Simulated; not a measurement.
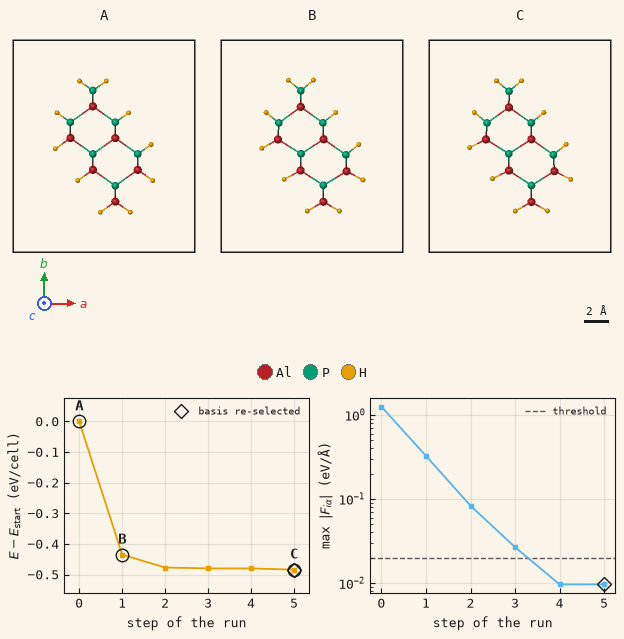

Frames of a relaxation of a wire of composition Al3P3H5, marked on the history of the run. A ball-and-stick model of the 2 repeat of the cell, with the vacuum cut short, seen along the c axis.

Case: wire along [1 1 0], 12 atoms a period, capped with H.

Theory: DFT PBE, scalar-relativistic, plane waves, PAW. Set-up: plane-wave cutoff 420 eV; k-point mesh 1 × 1 × 9; occupations gaussian; smearing width 0.05 eV; no spin polarisation; cell relaxed at fixed a, b, alpha, beta, gamma; force threshold 0.02 eV/Å; at most 45 steps.

Q: Describe the path.

A: The largest moves relative to the centre of the atoms, 0.20 Å, are those of H atoms. By element the largest moves are H 0.20 Å, Al 0.13 Å, P 0.08 Å. Along the periodic axis the drawn cell goes c 7.788 → 7.935 Å (+1.9 %). Some distances before and after: Al–P 2.385 → 2.464 Å, Al–P 2.385 → 2.323 Å, Al–P 2.385 → 2.424 Å, Al–H 1.600 → 1.587 Å. Among the angles between lasting bonds that change: P–Al–H 109.5° → 121.7°, H–Al–H 109.5° → 121.7°, P–Al–H 109.5° → 120.5°. Over 4 accepted moves (5 points after the start) the energy falls by 0.484 eV per cell of the calculation. The largest force component goes from 1.3 to 0.0096 eV/Å. The SCF was repeated once at an unchanged geometry on a basis and grid sized afresh for the cell, which shifted the energy by 3.7 meV per cell of the calculation at most. The run took 3.1 min on 4 threads of Intel(R) Xeon(R) Processor @ 2.50GHz (Skylake/Cascade Lake) (shared host), peak memory 2 GiB. Energy changes below include the shifts from bases selected anew. From step 0 to 1: an H atom moves most (0.19 Å), energy −0.435 eV per cell of the calculation. From step 1 to 5: an H atom moves most (0.08 Å), energy −48.7 meV per cell of the calculation.

```
step  E − E(0), meV/atom  largest force component, eV/Å                      note
   0                0.00                         1.2527                          
   1              -19.78                         0.3252                          
   2              -21.68                         0.0832                          
   3              -21.81                         0.0268                          
   4              -21.83                         0.0096                          
   5              -21.99                         0.0096  same geometry, new basis
```
